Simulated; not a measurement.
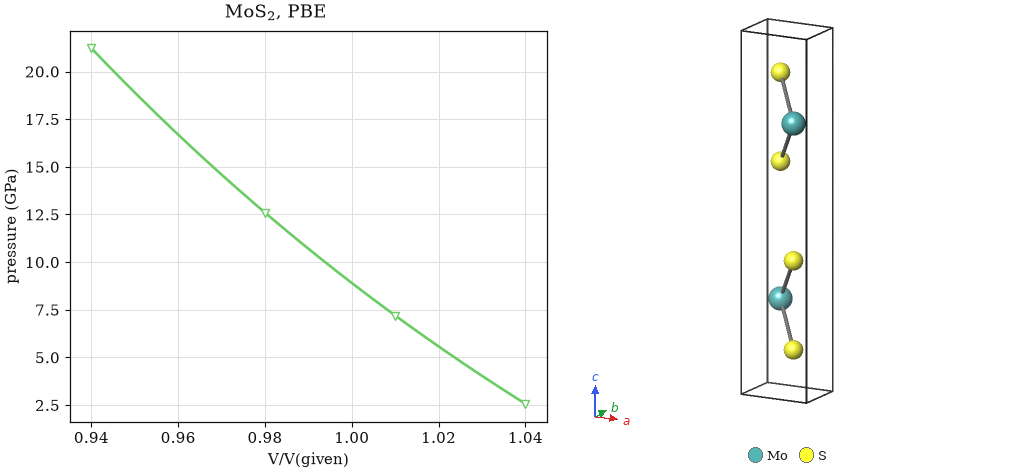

The picture above shows the pressure against V/V(given) for MoS₂, space group P6_3/mmc (No. 194). The conventional cell is drawn beside the plot.

Starting cell:
```cif
data_structure
_symmetry_space_group_name_H-M 'P 1'
_symmetry_Int_Tables_number 1
_cell_length_a 3.1610
_cell_length_b 3.1610
_cell_length_c 12.2950
_cell_angle_alpha 90.000
_cell_angle_beta 90.000
_cell_angle_gamma 120.000
_cell_volume 106.39
loop_
_atom_site_label
_atom_site_type_symbol
_atom_site_fract_x
_atom_site_fract_y
_atom_site_fract_z
_atom_site_occupancy
Mo1 Mo 0.33333 0.66667 0.25000 1
Mo2 Mo 0.66667 0.33333 0.75000 1
S1 S 0.33333 0.66667 0.62750 1
S2 S 0.66667 0.33333 0.12750 1
S3 S 0.33333 0.66667 0.87250 1
S4 S 0.66667 0.33333 0.37250 1
```

Calculation: periodic Kohn-Sham DFT of a crystal at fixed atoms, scaled to the stated factor times the given cell; pressure positive in compression. Level: PBE.

| setting | value |
| --- | --- |
| method | all-electron PAW |
| relativity | scalar |
| k mesh | 10×10×3 |
| occupations | Fermi–Dirac |
| smearing width | 0.03 eV |
| nucleus | Gaussian |

V(given) is 17.73 Å³/atom.

From this curve and the settings, what does the calculation give for the largest field gradient Vzz at the same points?

The largest field gradient Vzz rises from −9.783 1e21 V/m² at V/V(given) 0.94 to −8.675 1e21 V/m² at 1.04.

| V/V(given) | largest field gradient Vzz (1e21 V/m²) |
| --- | --- |
| 0.94 | −9.783 |
| 0.98 | −9.317 |
| 1.01 | −8.987 |
| 1.04 | −8.675 |

Keep in mind: field gradient without spin-orbit coupling on heavy atoms; the volumes run don't bracket the minimum of the energy, so any equilibrium value is extrapolated; the atomic fractions, and in a volume scan the shape, are frozen while scaling, which makes layered, chain and framework solids too stiff.

Timing: 4 timed runs behind this (inputs of 6 atoms) needed 8.3 to 11 s of wall time each, on 2 threads of Intel Xeon Platinum 8488C (Sapphire Rapids). Launch command: `dft run input.yaml --threads 2 --pin off --max-ram 6144MiB --backend cpu --events-out ev --progress --plain --runs-dir out`. The hosts were shared, and the program was a development build.
